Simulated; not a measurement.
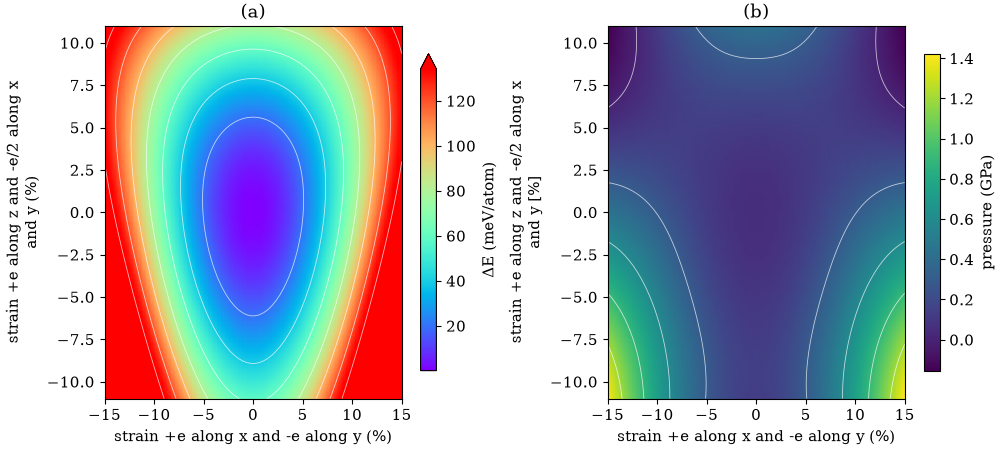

GaSb (F-43m, No. 216; 2 atoms in the cell). The energy is mapped over two homogeneous strains. The first coordinate is: strain +e along x and -e along y; the second: strain +e along z and -e/2 along x and y. Nothing is relaxed (symmetry fixes all fractional coordinates). The scan uses a 7 × 7 grid; 28 points were computed and 21 follow by symmetry. Points are written as (first, second). All energies are given in meV/atom relative to the lowest grid point. 6 points of the grid have a gap on the k-mesh. Computed with DFT PBEsol, scalar-relativistic, plane waves, PAW. Settings: cutoff 420 eV, k-mesh 12×12×12, gaussian smearing 0.15 eV, no spin polarisation.

Panel (a) is the energy and panel (b) the computed pressure on the same grid.

The picture shows a smooth colour map with a few white contour lines, one colour for all values above the top of the scale. Between grid points the surface is interpolated.

> How does the pressure vary over the map, and what is it at the lowest grid point?

It runs from −0.15 GPa at (−15 %, 11.0 %) to 1.42 GPa at (−15 %, −11.0 %). At the lowest grid point, (0 %, 0.0 %), it is 0.05 GPa.

| second ↓, first → | −15 | −10 | −5 | 0 | 5 | 10 | 15 |
| --- | --- | --- | --- | --- | --- | --- | --- |
| 11.0 | −0.15 | 0.12 | 0.34 | 0.43 | 0.34 | 0.12 | −0.15 |
| 7.3 | −0.06 | 0.09 | 0.19 | 0.21 | 0.19 | 0.09 | −0.06 |
| 3.7 | 0.15 | 0.15 | 0.12 | 0.09 | 0.12 | 0.15 | 0.15 |
| 0.0 | 0.45 | 0.29 | 0.12 | 0.05 | 0.12 | 0.29 | 0.45 |
| −3.7 | 0.79 | 0.48 | 0.18 | 0.08 | 0.18 | 0.48 | 0.79 |
| −7.3 | 1.16 | 0.65 | 0.27 | 0.12 | 0.27 | 0.65 | 1.16 |
| −11.0 | 1.42 | 0.74 | 0.29 | 0.13 | 0.29 | 0.74 | 1.42 |

PAW datasets: the set soft_1.

The run behind this (2 atoms in its input) took 23 min (wall time) on one thread of Arm Neoverse N1. Launch command: `dft run input.yaml --threads 1 --pin off --max-ram 2048MiB --backend cpu --events-out ev --progress --plain --runs-dir out`. The host was shared with other jobs. The program was a development build.
